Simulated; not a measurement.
A series of calculations on CaSi₂

## 1. Relaxation

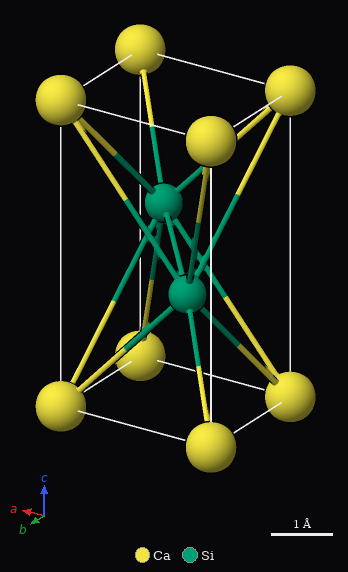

Solid CaSi2 (set up in P-3m1) (coarse preliminary run), before the relaxation. The picture is a ball-and-stick view of the cell of the calculation, seen from a free direction.

Method: DFT PBE, scalar-relativistic, plane waves, PAW.

The input:
```yaml
crystal:
  lattice:
    - [3.8500009506, 0.0, 0.0]
    - [-1.9250004753, 3.3341986279, 0.0]
    - [0.0, 0.0, 5.2]
  atoms:
    - { symbol: Ca, position: [0.0, 0.0, 0.0] }
    - { symbol: Si, position: [0.3333333333, 0.6666666667, 0.4] }
    - { symbol: Si, position: [0.6666666667, 0.3333333333, 0.6] }
basis:
  ecutwfc: 420
kpoints:
  mp_grid: { grid: [6, 6, 4] }
hamiltonian:
  xc: pbe
scf:
  occupations: { method: gaussian, width: 0.1 }
output:
  forces: true
  stress: true
  eigenvalues: true
relax:
  adjacent_minimum: "off"
  f_tol: 0.05
  max_steps: 80
  cell: { stress_tol: 0.5 }
```

### Where does the relaxation end?

The largest moves relative to the cell, 0.075 Å, are those of Si2 and Si3. Si2 goes along +c. Ca stays in place. Cell: a = b 3.850 → 3.904 Å (+1.4 %), c 5.200 → 4.900 Å (−5.8 %). Volume −3.1 %. Among the contacts that change: Ca1–Si2 3.831 → 3.645 Å, Si2–Si3 2.454 → 2.402 Å, Ca1–Si2 (another image) 3.044 → 3.037 Å. Bond angles that change, for instance: Si2–Si3–Si2 103.3° → 108.7°, Ca1–Si3–Si2 87.6° → 83.3°, Ca1–Si3–Si2 162.0° → 158.1°. The space group stays P-3m1 (No. 164). The energy falls by 31.5 meV per atom in 2 accepted moves (3 points after the start). The largest force component goes from 0.83 to 0.022 eV/Å. The pressure goes from −1.16 to −0.14 GPa. The SCF was repeated once at an unchanged geometry on a basis and grid sized afresh for the cell, which shifted the energy by less than 0.05 meV per atom at most.

Step by step:

```csv
step,"E − E(0), meV/atom","largest force component, eV/Å","pressure, GPa","volume, Å³/atom",note
0,0.00,0.8341,-1.16,22.250,
1,-25.10,0.0478,-2.31,22.343,
2,-31.57,0.0216,-0.13,21.558,
3,-31.55,0.0216,-0.14,21.558,"same geometry, new basis"
```

The end point in the same view:

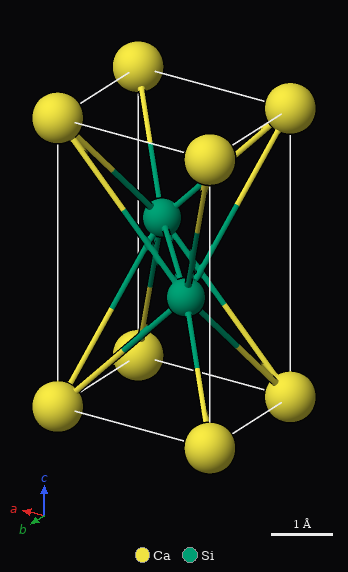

## 2. Relaxation

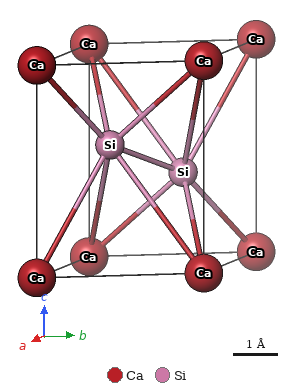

This is the input geometry for a relaxation of crystalline CaSi₂ (set up in P-3m1). A ball-and-stick model of the cell of the calculation, seen slightly off an axis.

Computed with DFT PBE, scalar-relativistic, plane waves, PAW.

Input file:
```yaml
crystal:
  lattice:
    - [3.9041274115, 0.0, 0.0]
    - [-1.9520637058, 3.381073518, 0.0]
    - [0.0, 0.0, 4.8995223935]
  atoms:
    - { symbol: Ca, position: [0.0, 0.0, 0.0] }
    - { symbol: Si, position: [0.3333333333, 0.6666666667, 0.4153767323] }
    - { symbol: Si, position: [0.6666666667, 0.3333333333, 0.5846232677] }
basis:
  ecutwfc: 420
kpoints:
  mp_grid: { grid: [12, 12, 10] }
hamiltonian:
  xc: pbe
scf:
  occupations: { method: gaussian, width: 0.1 }
output:
  forces: true
  stress: true
  eigenvalues: true
relax:
  adjacent_minimum: "off"
  f_tol: 0.005
  max_steps: 80
  cell: { stress_tol: 0.05 }
```

### Predict the outcome.

The energy falls by 0.4 meV per atom in 3 accepted moves (4 points after the start). Largest force component: 0.074 eV/Å at the start, 0.00084 eV/Å at the end. Pressure: −0.10 GPa at the start and 0.00 GPa at the end. The SCF was repeated once at an unchanged geometry on a basis and grid sized afresh for the cell, which shifted the energy by less than 0.05 meV per atom at most. The largest moves relative to the cell, 0.009 Å, are those of Si2 and Si3. Si2 goes along −c. Ca stays in place. The drawn cell changes as follows: a = b 3.904 → 3.894 Å (−0.3 %), c 4.900 → 4.929 Å (+0.6 %); the volume changes by +0.1 %. Among the contacts that change: Ca1–Si2 3.645 → 3.662 Å. The space group stays P-3m1 (No. 164).

Step by step:

```json
{"step": "0", "E − E(0), meV/atom": "0.00", "largest force component, eV/Å": "0.0738", "pressure, GPa": "-0.10", "volume, Å³/atom": "21.558", "note": ""}
{"step": "1", "E − E(0), meV/atom": "-0.34", "largest force component, eV/Å": "0.0031", "pressure, GPa": "0.21", "volume, Å³/atom": "21.487", "note": ""}
{"step": "2", "E − E(0), meV/atom": "-0.38", "largest force component, eV/Å": "0.0020", "pressure, GPa": "0.09", "volume, Å³/atom": "21.535", "note": ""}
{"step": "3", "E − E(0), meV/atom": "-0.39", "largest force component, eV/Å": "0.0008", "pressure, GPa": "0.00", "volume, Å³/atom": "21.575", "note": ""}
{"step": "4", "E − E(0), meV/atom": "-0.39", "largest force component, eV/Å": "0.0008", "pressure, GPa": "0.00", "volume, Å³/atom": "21.575", "note": "same geometry, new basis"}
```

## 3. Series

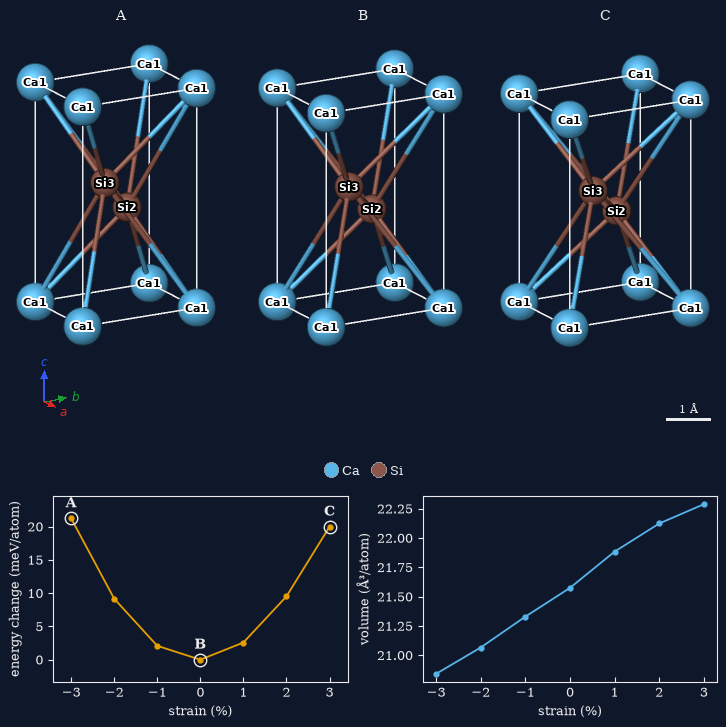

Members of a series of calculations on a crystal of CaSi₂ (set up in P-3m1), marked on the first curve. The picture is a ball-and-stick view of the cell of the calculation, seen slightly off an axis.

All numbers below come from an electronic-structure code, DFT PBE, scalar-relativistic, plane waves, PAW. (plane-wave cutoff 420 eV; k-point mesh 12 × 12 × 8; occupations gaussian; smearing width 0.1 eV; no spin polarisation)

Describe the series.

Answer. Biaxial strain in the a–b plane, c and atoms relaxed. A (strain −3.0 %): energy change 21.2 meV/atom, volume 20.84 Å³ per atom. B (strain 0.0 %): energy change 0.0 meV/atom, volume 21.57 Å³ per atom. C (strain 3.0 %): energy change 20.0 meV/atom, volume 22.29 Å³ per atom. The rest compares A with C. The drawn cell changes as follows: a = b 3.777 → 4.011 Å (+6.2 %), c 5.061 → 4.800 Å (−5.2 %); the volume changes by +6.9 %. Some distances before and after: Si–Si 2.357 → 2.455 Å, Ca–Si 3.691 → 3.640 Å, Ca–Si 3.015 → 3.054 Å.

Wall-clock times with 3 atoms in the input, where recorded: PBE single point, 5 s; PBE cell relaxation (8 runs), 6.1 to 39 s each. They ran on one thread of Arm Neoverse V1 (where recorded). Launch command of the longest: `dft run input.yaml --threads 1 --pin off --max-ram 2560MiB --backend cpu --events-out ev --progress --plain --runs-dir out`. The times give a sense of scale, and aren't a controlled comparison. Some hosts were shared with other jobs. The program was a development build.
